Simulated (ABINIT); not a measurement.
**Dielectric calculation, with input and output: C (part 2 of 2)**

Continued. System: C (Fd-3m, 2 atoms in the cell). Method: Kohn-Sham DFT of a periodic cell, PBEsol, PseudoDojo NC SR PBEsol v0.4.1 standard, no spin polarisation (ABINIT 10.8.3); cutoff 1006.82 eV, 6×6×6 k-mesh, fixed occupations. The structure derives from an entry of the Crystallography Open Database.

Geometry of the input (Å; fractional positions):
```
0.0000  1.7834  1.7834
1.7834  0.0000  1.7834
1.7834  1.7834  0.0000
C  0.7500  0.7500  0.7500
C  0.5000  0.5000  0.5000
```

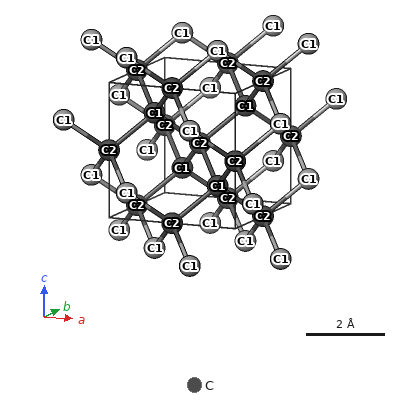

**Figure 1.** The structure (ball-and-stick view of the cell 4 times as large as that of the calculation, set on its symmetry axes, seen at an oblique angle; neighbours outside the cell are drawn fainter; atoms are numbered from 1 in the order of the input).

What the program printed, continued
```
--- !DatasetInfo
iteration_state: {dtset: 2, }
dimensions: {natom: 2, nkpt: 432, mband: 4, nsppol: 1, nspinor: 1, nspden: 1, mpw: 851, }
cutoff_energies: {ecut:  37.0, pawecutdg:  -1.0, }
electrons: {nelect:   8.00000000E+00, charge:   0.00000000E+00, occopt:   1.00000000E+00, tsmear:   1.00000000E-02, }
meta: {optdriver: 1, rfelfd: 2, }
...

 mkfilename : getwfk/=0, take file _WFK from output of DATASET   1.

 Real(R)+Recip(G) space primitive vectors, cartesian coordinates (Bohr,Bohr^-1):
 R(1)=  0.0000000  3.3700809  3.3700809  G(1)= -0.1483644  0.1483644  0.1483644
 R(2)=  3.3700809  0.0000000  3.3700809  G(2)=  0.1483644 -0.1483644  0.1483644
 R(3)=  3.3700809  3.3700809  0.0000000  G(3)=  0.1483644  0.1483644 -0.1483644
 Unit cell volume ucvol=  7.6551017E+01 bohr^3
 Angles (23,13,12)=  6.00000000E+01  6.00000000E+01  6.00000000E+01 degrees
 setup1 : take into account q-point for computing boxcut.

 getcut: wavevector=  0.0000  0.0000  0.0000  ngfft=  30  30  30
         ecut(hartree)=     37.000   => boxcut(ratio)=   2.30135

 getcut : COMMENT -
  Note that boxcut > 2.2 ; recall that boxcut=Gcut(box)/Gcut(sphere) = 2
  is sufficient for exact treatment of convolution.
  Such a large boxcut is a waste : you could raise ecut
  e.g. ecut=   48.989798 Hartrees makes boxcut=2

--------------------------------------------------------------------------------

 ==>  initialize data related to q vector <==

 The list of irreducible perturbations for this q vector is:
    1)    idir= 1    ipert=   3
    2)    idir= 2    ipert=   3
    3)    idir= 3    ipert=   3

================================================================================

--------------------------------------------------------------------------------
 Perturbation wavevector (in red.coord.)   0.000000  0.000000  0.000000
 Perturbation : derivative vs k along direction   1
 The set of symmetries contains only one element for this perturbation.
 symkpt : not enough symmetry to change the number of k points.

--------------------------------------------------------------------------------

--------------------------------------------------------------------------------

 Initialisation of the first-order wave-functions :
  ireadwf=   0

--- !BeginCycle
iteration_state: {dtset: 2, }
solver: {iscf: -3, nstep: 80, nline: 4, wfoptalg: 0, }
tolerances: {tolwfr: 1.00E-18, }
...

     iter   2DEtotal(Ha)        deltaE(Ha) residm    vres2
-ETOT  1  -21.103186494500     -2.110E+01 1.814E+00 0.000E+00
 ETOT  2  -21.155450508402     -5.226E-02 6.181E-03 0.000E+00
 ETOT  3  -21.155807175399     -3.567E-04 2.968E-04 0.000E+00
 ETOT  4  -21.155811720953     -4.546E-06 2.339E-06 0.000E+00
 ETOT  5  -21.155811798549     -7.760E-08 1.273E-07 0.000E+00
 ETOT  6  -21.155811800074     -1.524E-09 1.276E-09 0.000E+00
 ETOT  7  -21.155811800106     -3.205E-11 6.208E-11 0.000E+00
 ETOT  8  -21.155811800107     -6.821E-13 8.755E-13 0.000E+00
 ETOT  9  -21.155811800107     -7.105E-15 3.093E-14 0.000E+00
 ETOT 10  -21.155811800107     -6.040E-14 5.439E-16 0.000E+00
 ETOT 11  -21.155811800107      2.132E-14 1.959E-17 0.000E+00
 ETOT 12  -21.155811800107     -1.776E-14 9.989E-19 0.000E+00

 At SCF step   12   max residual=  9.99E-19 < tolwfr=  1.00E-18 =>converged.
================================================================================

 ----iterations are completed or convergence reached----

 Mean square residual over all n,k,spin=   53.292E-20; max=  99.895E-20
 dfpt_looppert : ek2=    4.1711934841E+01
          f-sum rule ratio=    9.9987221854E-01
 Expectation of eigenvalue derivatives (hartree) for nkpt= 432  k points:
  (in case of degenerate eigenvalues, averaged derivative)
 kpt#   1, nband=  4, wtk=  0.00231, kpt= -0.0833 -0.1667  0.0000 (reduced coord)
  -0.05648   -0.32524    0.37309    0.34352
 prteigrs : prtvol=0 or 1, do not print more k-points.

 2DEtotal=   -0.2115581180E+02 Ha. Also 2DEtotal=   -0.575678966240E+03 eV
    (  non-var. 2DEtotal :   -2.1155811799E+01 Ha)

--------------------------------------------------------------------------------
 Perturbation wavevector (in red.coord.)   0.000000  0.000000  0.000000
 Perturbation : derivative vs k along direction   2
 The set of symmetries contains only one element for this perturbation.
 symkpt : not enough symmetry to change the number of k points.

--------------------------------------------------------------------------------

--------------------------------------------------------------------------------

 Initialisation of the first-order wave-functions :
  ireadwf=   0

--- !BeginCycle
iteration_state: {dtset: 2, }
solver: {iscf: -3, nstep: 80, nline: 4, wfoptalg: 0, }
tolerances: {tolwfr: 1.00E-18, }
...

     iter   2DEtotal(Ha)        deltaE(Ha) residm    vres2
-ETOT  1  -21.103186494259     -2.110E+01 1.814E+00 0.000E+00
 ETOT  2  -21.155450508163     -5.226E-02 6.181E-03 0.000E+00
 ETOT  3  -21.155807175159     -3.567E-04 2.968E-04 0.000E+00
 ETOT  4  -21.155811720713     -4.546E-06 2.339E-06 0.000E+00
 ETOT  5  -21.155811798310     -7.760E-08 1.273E-07 0.000E+00
 ETOT  6  -21.155811799834     -1.524E-09 1.276E-09 0.000E+00
 ETOT  7  -21.155811799866     -3.243E-11 6.208E-11 0.000E+00
 ETOT  8  -21.155811799867     -6.182E-13 8.755E-13 0.000E+00
 ETOT  9  -21.155811799867     -2.132E-14 3.093E-14 0.000E+00
 ETOT 10  -21.155811799867     -1.421E-14 5.439E-16 0.000E+00
 ETOT 11  -21.155811799867      7.105E-15 1.959E-17 0.000E+00
 ETOT 12  -21.155811799867      1.776E-14 9.982E-19 0.000E+00

 At SCF step   12   max residual=  9.98E-19 < tolwfr=  1.00E-18 =>converged.
================================================================================

 ----iterations are completed or convergence reached----

 Mean square residual over all n,k,spin=   53.257E-20; max=  99.817E-20
 dfpt_looppert : ek2=    4.1711934841E+01
          f-sum rule ratio=    9.9987221853E-01
 Expectation of eigenvalue derivatives (hartree) for nkpt= 432  k points:
  (in case of degenerate eigenvalues, averaged derivative)
 kpt#   1, nband=  4, wtk=  0.00231, kpt= -0.0833 -0.1667  0.0000 (reduced coord)
  -0.28170    1.11637    0.35350    0.22984
 prteigrs : prtvol=0 or 1, do not print more k-points.

 2DEtotal=   -0.2115581180E+02 Ha. Also 2DEtotal=   -0.575678966233E+03 eV
    (  non-var. 2DEtotal :   -2.1155811798E+01 Ha)

--------------------------------------------------------------------------------
 Perturbation wavevector (in red.coord.)   0.000000  0.000000  0.000000
 Perturbation : derivative vs k along direction   3
 The set of symmetries contains only one element for this perturbation.
 symkpt : not enough symmetry to change the number of k points.

--------------------------------------------------------------------------------

--------------------------------------------------------------------------------

 Initialisation of the first-order wave-functions :
  ireadwf=   0

--- !BeginCycle
iteration_state: {dtset: 2, }
solver: {iscf: -3, nstep: 80, nline: 4, wfoptalg: 0, }
tolerances: {tolwfr: 1.00E-18, }
...

     iter   2DEtotal(Ha)        deltaE(Ha) residm    vres2
-ETOT  1  -21.103186494019     -2.110E+01 1.814E+00 0.000E+00
 ETOT  2  -21.155450507923     -5.226E-02 6.181E-03 0.000E+00
 ETOT  3  -21.155807174920     -3.567E-04 2.968E-04 0.000E+00
 ETOT  4  -21.155811720474     -4.546E-06 2.339E-06 0.000E+00
 ETOT  5  -21.155811798070     -7.760E-08 1.273E-07 0.000E+00
 ETOT  6  -21.155811799595     -1.524E-09 1.276E-09 0.000E+00
 ETOT  7  -21.155811799627     -3.225E-11 6.208E-11 0.000E+00
 ETOT  8  -21.155811799627     -5.258E-13 8.755E-13 0.000E+00
 ETOT  9  -21.155811799627     -8.171E-14 3.093E-14 0.000E+00
 ETOT 10  -21.155811799627     -2.487E-14 5.439E-16 0.000E+00
 ETOT 11  -21.155811799627      1.421E-14 1.959E-17 0.000E+00
 ETOT 12  -21.155811799627      0.000E+00 9.983E-19 0.000E+00

 At SCF step   12   max residual=  9.98E-19 < tolwfr=  1.00E-18 =>converged.
================================================================================

 ----iterations are completed or convergence reached----

 Mean square residual over all n,k,spin=   53.306E-20; max=  99.829E-20
 dfpt_looppert : ek2=    4.1711934841E+01
          f-sum rule ratio=    9.9987221852E-01
 Expectation of eigenvalue derivatives (hartree) for nkpt= 432  k points:
  (in case of degenerate eigenvalues, averaged derivative)
 kpt#   1, nband=  4, wtk=  0.00231, kpt= -0.0833 -0.1667  0.0000 (reduced coord)
   0.16909   -0.39557   -0.36329   -0.28668
 prteigrs : prtvol=0 or 1, do not print more k-points.

 2DEtotal=   -0.2115581180E+02 Ha. Also 2DEtotal=   -0.575678966227E+03 eV
    (  non-var. 2DEtotal :   -2.1155811798E+01 Ha)
================================================================================

 ---- first-order wavefunction calculations are completed ----

 Total localisation tensor (bohr^2) in cartesian coordinates
  WARNING : still subject to testing - especially symmetries.
      direction              matrix element
   alpha     beta       real part   imaginary part
     1        1       1.2952039326    0.0000000000
     1        2       0.6476019663    0.0000000000
     1        3       0.6476019663    0.0000000000
     2        1       0.6476019663    0.0000000000
     2        2       1.2952039326    0.0000000000
     2        3       0.6476019663   -0.0000000000
     3        1       0.6476019663    0.0000000000
     3        2       0.6476019663   -0.0000000000
     3        3       1.2952039326   -0.0000000000

 respfn : d/dk was computed, but no 2DTE, so no DDB output.

================================================================================
== DATASET  3 ==================================================================

--- !DatasetInfo
iteration_state: {dtset: 3, }
dimensions: {natom: 2, nkpt: 432, mband: 4, nsppol: 1, nspinor: 1, nspden: 1, mpw: 851, }
cutoff_energies: {ecut:  37.0, pawecutdg:  -1.0, }
electrons: {nelect:   8.00000000E+00, charge:   0.00000000E+00, occopt:   1.00000000E+00, tsmear:   1.00000000E-02, }
meta: {optdriver: 1, rfelfd: 3, }
...

 mkfilename : getwfk/=0, take file _WFK from output of DATASET   1.

 mkfilename : getddk/=0, take file _1WF from output of DATASET   2.

 Real(R)+Recip(G) space primitive vectors, cartesian coordinates (Bohr,Bohr^-1):
 R(1)=  0.0000000  3.3700809  3.3700809  G(1)= -0.1483644  0.1483644  0.1483644
 R(2)=  3.3700809  0.0000000  3.3700809  G(2)=  0.1483644 -0.1483644  0.1483644
 R(3)=  3.3700809  3.3700809  0.0000000  G(3)=  0.1483644  0.1483644 -0.1483644
 Unit cell volume ucvol=  7.6551017E+01 bohr^3
 Angles (23,13,12)=  6.00000000E+01  6.00000000E+01  6.00000000E+01 degrees
 setup1 : take into account q-point for computing boxcut.

 getcut: wavevector=  0.0000  0.0000  0.0000  ngfft=  30  30  30
         ecut(hartree)=     37.000   => boxcut(ratio)=   2.30135

 getcut : COMMENT -
  Note that boxcut > 2.2 ; recall that boxcut=Gcut(box)/Gcut(sphere) = 2
  is sufficient for exact treatment of convolution.
  Such a large boxcut is a waste : you could raise ecut
  e.g. ecut=   48.989798 Hartrees makes boxcut=2

--------------------------------------------------------------------------------

 ==>  initialize data related to q vector <==

 The list of irreducible perturbations for this q vector is:
    1)    idir= 1    ipert=   4

================================================================================

 The perturbation idir=   2  ipert=   4 is
 symmetric of a previously calculated perturbation.
 So, its SCF calculation is not needed.

 The perturbation idir=   3  ipert=   4 is
 symmetric of a previously calculated perturbation.
 So, its SCF calculation is not needed.

--------------------------------------------------------------------------------
 Perturbation wavevector (in red.coord.)   0.000000  0.000000  0.000000
 Perturbation : homogeneous electric field along direction   1
 The set of symmetries contains only one element for this perturbation.
 symkpt : not enough symmetry to change the number of k points.

--------------------------------------------------------------------------------

--------------------------------------------------------------------------------

 Initialisation of the first-order wave-functions :
  ireadwf=   0

--- !BeginCycle
iteration_state: {dtset: 3, }
solver: {iscf: 7, nstep: 80, nline: 4, wfoptalg: 0, }
tolerances: {tolvrs: 1.00E-08, }
...

     iter   2DEtotal(Ha)        deltaE(Ha) residm    vres2
-ETOT  1  -75.668434261749     -7.567E+01 1.919E+01 1.865E+03
 ETOT  2  -76.243576940413     -5.751E-01 2.668E-02 7.499E+00
 ETOT  3  -76.245682653534     -2.106E-03 6.228E-04 4.345E+00
 ETOT  4  -76.247786365285     -2.104E-03 2.955E-05 1.145E-01
 ETOT  5  -76.247841702407     -5.534E-05 1.303E-06 7.994E-05
 ETOT  6  -76.247841749477     -4.707E-08 1.310E-08 3.797E-07
 ETOT  7  -76.247841749865     -3.872E-10 3.775E-10 1.370E-09

 At SCF step    7       vres2   =  1.37E-09 < tolvrs=  1.00E-08 =>converged.
-open ddk wf file :runo_DS2_1WF7
-open ddk wf file :runo_DS2_1WF8
-open ddk wf file :runo_DS2_1WF9
================================================================================

 ----iterations are completed or convergence reached----

 Mean square residual over all n,k,spin=   18.516E-13; max=  37.749E-11

 2DEtotal=   -0.7624784175E+02 Ha. Also 2DEtotal=   -0.207480947228E+04 eV
    (  non-var. 2DEtotal :   -7.6247842691E+01 Ha)
================================================================================

 ---- first-order wavefunction calculations are completed ----

 ==> Compute Derivative Database <==
 The violation of the charge neutrality conditions
 by the effective charges is as follows :
    atom        electric field
 displacement     direction
       1               1        0.001022        0.000000
       1               2        0.000000        0.000000
       1               3        0.000000        0.000000
       2               1        0.000000        0.000000
       2               2        0.001022        0.000000
       2               3       -0.000000        0.000000
       3               1       -0.000000        0.000000
       3               2       -0.000000        0.000000
       3               3        0.001022        0.000000

 Effective charge tensors after
 imposition of the charge neutrality (if requested by user),
 and eventual restriction to some part :
   atom    displacement
         1         1    0.000000E+00    0.000000E+00    0.000000E+00
         1         2    0.000000E+00    0.000000E+00    0.000000E+00
         1         3    0.000000E+00    0.000000E+00    0.000000E+00
         2         1    0.000000E+00    0.000000E+00    0.000000E+00
         2         2    0.000000E+00    0.000000E+00    0.000000E+00
         2         3    0.000000E+00    0.000000E+00    0.000000E+00
 Now, the imaginary part of the dynamical matrix is zeroed

  Dielectric tensor, in cartesian coordinates,
     j1       j2             matrix element
  dir pert dir pert     real part    imaginary part

   1    4   1    4         5.8011591810        -0.0000000000

   2    4   2    4         5.8011591810        -0.0000000000

   3    4   3    4         5.8011591810        -0.0000000000

  Effective charges, in cartesian coordinates,
  (from electric field response)
   if specified in the inputs, charge neutrality has been imposed
     j1       j2             matrix element
  dir pert dir pert     real part    imaginary part

== END DATASET(S) ==============================================================
================================================================================

 -outvars: echo values of variables after computation  --------
            acell      4.7660140852E+00  4.7660140852E+00  4.7660140852E+00 Bohr
           etotal1    -1.2008020546E+01
           etotal2    -2.1155811800E+01
           etotal3    -7.6247841750E+01
            fcart1     1.5605182458E-31 -4.3313082171E-48 -1.5605182458E-31
                      -1.5605182458E-31  4.3313082171E-48  1.5605182458E-31
            fcart3     0.0000000000E+00  0.0000000000E+00  0.0000000000E+00
                       0.0000000000E+00  0.0000000000E+00  0.0000000000E+00
            rprim      0.0000000000E+00  7.0710678120E-01  7.0710678120E-01
                       7.0710678120E-01  0.0000000000E+00  7.0710678120E-01
                       7.0710678120E-01  7.0710678120E-01  0.0000000000E+00
           strten1     1.3699784370E-04  1.3699784370E-04  1.3699784370E-04
                       0.0000000000E+00  0.0000000000E+00  0.0000000000E+00
           strten3     0.0000000000E+00  0.0000000000E+00  0.0000000000E+00
                       0.0000000000E+00  0.0000000000E+00  0.0000000000E+00
           xangst      2.6750549982E+00  2.6750549982E+00  2.6750549982E+00
                       1.7833699988E+00  1.7833699988E+00  1.7833699988E+00
             xred      7.5000000000E-01  7.5000000000E-01  7.5000000000E-01
                       5.0000000000E-01  5.0000000000E-01  5.0000000000E-01
 Calculation completed.
```

File anaddb.abo
```
.Version 10.8.3 of ANADDB
================================================================================

 -outvars_anaddb: echo values of input variables ----------------------

 Flags :
     dieflag         2
 Miscellaneous information :
         asr         1

================================================================================

 read the DDB information and perform some checks

  ==== Info on the Cryst% object ====
 Real(R)+Recip(G) space primitive vectors, cartesian coordinates (Bohr,Bohr^-1):
 R(1)=  0.0000000  3.3700809  3.3700809  G(1)= -0.1483644  0.1483644  0.1483644
 R(2)=  3.3700809  0.0000000  3.3700809  G(2)=  0.1483644 -0.1483644  0.1483644
 R(3)=  3.3700809  3.3700809  0.0000000  G(3)=  0.1483644  0.1483644 -0.1483644
 Unit cell volume ucvol=  7.6551017E+01 bohr^3
 Angles (23,13,12)=  6.00000000E+01  6.00000000E+01  6.00000000E+01 degrees
 Time-reversal symmetry is present
 Reduced atomic positions [iatom, xred, symbol]:
    1)    0.7500000  0.7500000  0.7500000   C
    2)    0.5000000  0.5000000  0.5000000   C

 DDB file with 3 blocks has been read.

================================================================================

 Dielectric Tensor and Effective Charges

 anaddb : Zero the imaginary part of the Dynamical Matrix at Gamma,
   and impose the ASR on the effective charges

 The violation of the charge neutrality conditions
 by the effective charges is as follows :
    atom        electric field
 displacement     direction
       1               1        0.001022        0.000000
       1               2       -0.000000        0.000000
       1               3       -0.000000        0.000000
       2               1       -0.000000        0.000000
       2               2        0.001022        0.000000
       2               3        0.000000        0.000000
       3               1        0.000000        0.000000
       3               2        0.000000        0.000000
       3               3        0.001022        0.000000

 Effective charge tensors after
 imposition of the charge neutrality (if requested by user),
 and eventual restriction to some part :
   atom    displacement
         1         1    0.000000E+00    0.000000E+00    0.000000E+00
         1         2    0.000000E+00    0.000000E+00    0.000000E+00
         1         3    0.000000E+00    0.000000E+00    0.000000E+00
         2         1    0.000000E+00    0.000000E+00    0.000000E+00
         2         2    0.000000E+00    0.000000E+00    0.000000E+00
         2         3    0.000000E+00    0.000000E+00    0.000000E+00
 Now, the imaginary part of the dynamical matrix is zeroed

================================================================================

 anaddb : the run completed successfully.
```
